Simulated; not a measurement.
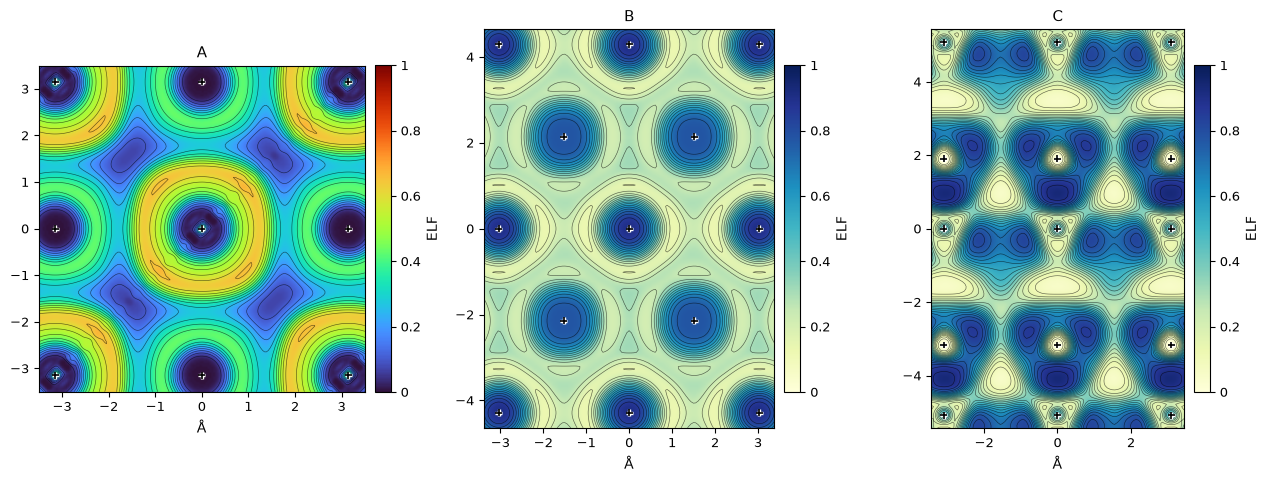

The ELF of 3 systems, each on a plane through atoms (crosses mark nuclei in the plane).

These are results of DFT PBE, scalar-relativistic, plane waves, PAW, not measurements.

System 1: TePb, the (010) plane of the conventional cell. Space group Fm-3m; changed on purpose from its base cell (volume × 0.88); computed pressure about 7 GPa in this cell.

```
Te Pb
1.0
     6.29794    0.00000    0.00000
     0.00000    6.29794    0.00000
     0.00000    0.00000    6.29794
Te Pb
4 4
Direct
  0.50000 0.00000 0.00000
  0.00000 0.50000 0.00000
  0.00000 0.00000 0.50000
  0.50000 0.50000 0.50000
  0.00000 0.00000 0.00000
  0.50000 0.50000 0.00000
  0.50000 0.00000 0.50000
  0.00000 0.50000 0.50000
```

System 2: SiC, the (010) plane of the conventional cell. Space group P6₃mc.

```
Si C
1.0
     3.09199    0.00000    0.00000
    -1.54599    2.67774    0.00000
     0.00000    0.00000    5.07376
Si C
2 2
Direct
  0.33333 0.66667 0.00456
  0.66667 0.33333 0.50456
  0.33333 0.66667 0.38044
  0.66667 0.33333 0.88044
```

System 3: MnRh, the (101̄) plane of the conventional cell. Space group Pm-3m; spin-polarised.

```
Mn Rh
1.0
     3.03262    0.00000    0.00000
     0.00000    3.03262    0.00000
     0.00000    0.00000    3.03262
Mn Rh
1 1
Direct
  0.00000 0.00000 0.00000
  0.50000 0.50000 0.50000
```

Match each panel to its system.

Panel A is system 1, TePb: the plane holds Te and Pb. Te–Pb (3.15 Å): the ELF peaks at about 0.65 in the valence shell of Te, 1.3 Å from its nucleus, and drops to about 0.30 between the two atoms. Panel B is system 3, MnRh: the plane holds Mn and Rh. Mn–Rh (2.63 Å): the ELF is about 0.30 at the midpoint: no shared electron pair shows on this line. Panel C is system 2, SiC: the plane holds Si and C. Si–C (1.91 Å): the ELF peaks at about 0.95 between the atoms (localised, covalent bonding).

Timing: 3 timed runs behind this (inputs of 2 to 4 atoms) took 2 to 20 s of wall time each, on one thread of various Arm Neoverse and Intel Xeon processors. Among them: PBE single point (2 atoms), 2 s; PBE cell relaxation (4 atoms), 12 s. Launch command: `dft run input.yaml --threads 1 --pin off --max-ram 2560MiB --backend cpu --events-out ev --progress --plain --runs-dir out`. The times give a sense of scale, and aren't a controlled comparison. The hosts were shared with other jobs. The program was a development build.
